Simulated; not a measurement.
# In$_{2}$O$_{3}$: what the fields show

The calculation's input:

```
crystal:
  lattice:
    - [-5.0585, 5.0585, 5.0585]
    - [5.0585, -5.0585, 5.0585]
    - [5.0585, 5.0585, -5.0585]
  atoms:
    - { symbol: In, position: [0.5, 0.5, 0.5] }
    - { symbol: In, position: [0.5, 0.0, 0.0] }
    - { symbol: In, position: [0.0, 0.5, 0.0] }
    - { symbol: In, position: [0.0, 0.0, 0.5] }
    - { symbol: In, position: [0.25, 0.7163, 0.4663] }
    - { symbol: In, position: [0.75, 0.7837, 0.0337] }
    - { symbol: In, position: [0.4663, 0.25, 0.7163] }
    - { symbol: In, position: [0.0337, 0.75, 0.7837] }
    - { symbol: In, position: [0.7163, 0.4663, 0.25] }
    - { symbol: In, position: [0.7837, 0.0337, 0.75] }
    - { symbol: In, position: [0.75, 0.2837, 0.5337] }
    - { symbol: In, position: [0.25, 0.2163, 0.9663] }
    - { symbol: In, position: [0.5337, 0.75, 0.2837] }
    - { symbol: In, position: [0.9663, 0.25, 0.2163] }
    - { symbol: In, position: [0.2837, 0.5337, 0.75] }
    - { symbol: In, position: [0.2163, 0.9663, 0.25] }
    - { symbol: O, position: [0.5354, 0.7708, 0.547] }
    - { symbol: O, position: [0.7238, 0.9884, 0.953] }
    - { symbol: O, position: [0.9646, 0.5116, 0.2354] }
    - { symbol: O, position: [0.7762, 0.7292, 0.2646] }
    - { symbol: O, position: [0.547, 0.5354, 0.7708] }
    - { symbol: O, position: [0.953, 0.7238, 0.9884] }
    - { symbol: O, position: [0.2354, 0.9646, 0.5116] }
    - { symbol: O, position: [0.2646, 0.7762, 0.7292] }
    - { symbol: O, position: [0.7708, 0.547, 0.5354] }
    - { symbol: O, position: [0.9884, 0.953, 0.7238] }
    - { symbol: O, position: [0.5116, 0.2354, 0.9646] }
    - { symbol: O, position: [0.7292, 0.2646, 0.7762] }
    - { symbol: O, position: [0.4646, 0.2292, 0.453] }
    - { symbol: O, position: [0.2762, 0.0116, 0.047] }
    - { symbol: O, position: [0.0354, 0.4884, 0.7646] }
    - { symbol: O, position: [0.2238, 0.2708, 0.7354] }
    - { symbol: O, position: [0.453, 0.4646, 0.2292] }
    - { symbol: O, position: [0.047, 0.2762, 0.0116] }
    - { symbol: O, position: [0.7646, 0.0354, 0.4884] }
    - { symbol: O, position: [0.7354, 0.2238, 0.2708] }
    - { symbol: O, position: [0.2292, 0.453, 0.4646] }
    - { symbol: O, position: [0.0116, 0.047, 0.2762] }
    - { symbol: O, position: [0.4884, 0.7646, 0.0354] }
    - { symbol: O, position: [0.2708, 0.7354, 0.2238] }
scf:
  occupations: { method: gaussian, width: 0.02 }
output:
  forces: true
  stress: true
  eigenvalues: true
  write_density: true
  write_potential: true
  elf: true
  volumetric_format: npy
hamiltonian:
  xc: pbesol
kpoints:
  mp_grid: { grid: [2, 2, 2] }
relax:
  f_tol: 0.01
  adjacent_minimum: "off"
  max_steps: 40
  cell: { stress_tol: 0.05, fix: [shape] }
```

Command:

```sh
dft run input.yaml --threads 8 --pin off --max-ram 30720MiB --backend cpu --events-out ev --progress --plain --runs-dir out
```

The fields are those of the run's last geometry, not of the input's.

Space group Ia-3.

The calculation used DFT PBEsol, scalar-relativistic, plane waves, PAW.

The density is the valence pseudo-density of a PAW calculation; it isn't the true density close to the nuclei.

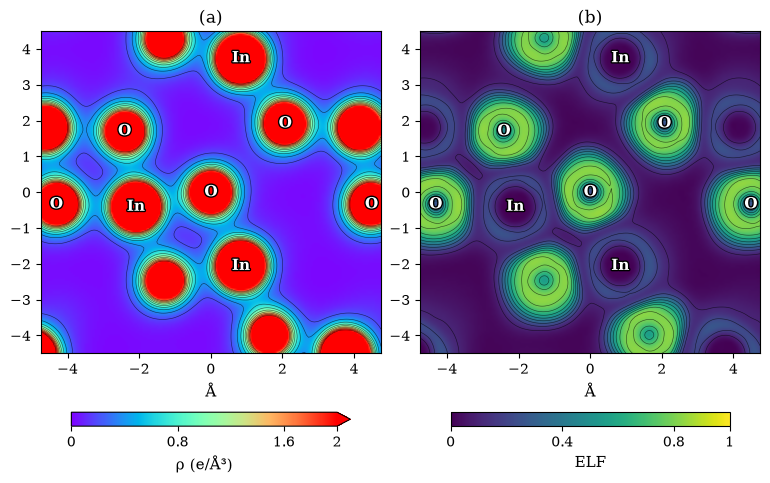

Figure 1. (a) valence pseudo-density; (b) ELF on the (010) plane of the calculation cell.

> Describe what can be read from this map.

The plane passes through In and O nuclei.
Atoms just off the plane (In, 0.3 Å away and O, 0.3 Å away) can leave unmarked features too.
In–O (2.14 Å): ρ at the midpoint is about 0.54 e/Å³; the ELF peaks at about 0.85 in the valence shell of O, 0.6 Å from its nucleus, and is about 0.15 at the midpoint: no localised pair shows between them.
In–O (2.21 Å): ρ is about 0.47 e/Å³ halfway; the ELF peaks at about 0.85 in the valence shell of O, 0.6 Å from its nucleus, and is about 0.15 at the midpoint; no shared electron pair shows on this line.
In–O (2.23 Å): the density is about 0.46 e/Å³ at the midpoint; the ELF peaks at about 0.85 in the valence shell of O, 0.6 Å from its nucleus, and is about 0.15 at the midpoint: no localised pair shows between them.
Between the atoms the lowest density in this plane is 0.02 e/Å³.

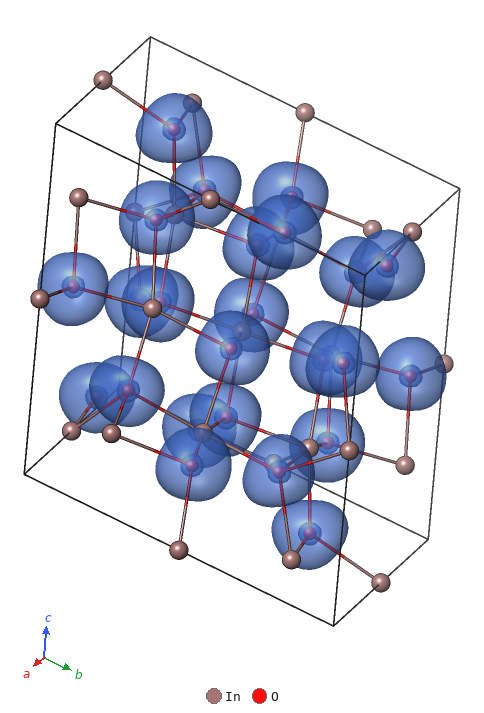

Figure 2. Isosurface of the ELF at 0.6 (blue), seen slightly off an axis. Only the valence region is drawn (cores and ρ < 0.01 e/Å³ removed). Sticks mark near contacts.

> What do the ELF domains correspond to?

The surface consists of 24 regions wrapped around O (the valence shell of each), counted in one cell of 40 atoms. Regions shared between cells count once. Profiles from the grid: In–O (2.18 Å): the ELF peaks at about 0.85 in the valence shell of O, 0.6 Å from its nucleus, and is about 0.15 at the midpoint (no localised pair shows between them).

> Metal or insulator at this level of theory?

It is gapped, with a Kohn–Sham gap of 1.0 eV on the k-point mesh, an upper bound to the gap of this method.

Time and hardware: the PBEsol cell relaxation behind this (40 atoms in its input) took 15 s of wall time on 8 threads of AMD EPYC 9R45 (Zen 5), with a peak memory of 1.9 GiB. The host was shared, and the program was a development build.
